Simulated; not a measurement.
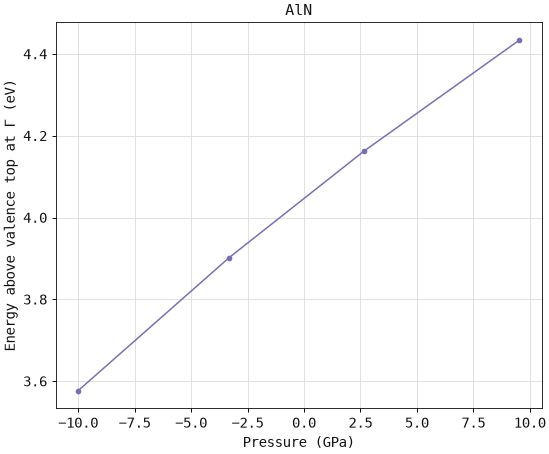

Lowest conduction level at Γ, counted from the valence-band top at Γ.

System: wurtzite AlN, space group P6_3mc, 4 atoms in the cell. The cell is scaled at fixed shape and fractional positions. At 10.64 Å³/atom, a = 3.132 Å, c = 5.011 Å (hexagonal axes). Method: PBEsol, built-in PAW set, no spin polarisation, no spin-orbit coupling, 10×10×6 k mesh, 420 eV cutoff.

> How does this level move from −10.0 GPa to 9.5 GPa?

Γ rises by 0.85 eV.

> What is the pressure coefficient?

A straight line through the points has a slope of +44 at Γ (meV per GPa).

The values:
| pressure | Γ (eV) | volume (Å³/atom) |
| --- | --- | --- |
| −10.0 GPa | 3.58 | 11.06 |
| −3.3 GPa | 3.90 | 10.64 |
| 2.6 GPa | 4.16 | 10.33 |
| 9.5 GPa | 4.43 | 10.01 |

The PAW data sets were made with another functional. LDA, GGA and most meta-GGA functionals understate gaps.

Run times: 4 timed runs behind this (inputs of 4 atoms) took 4 to 4.8 s of wall time each, on one thread of Arm Neoverse V1. The hosts were shared, so the times are rough. The program was a development build.
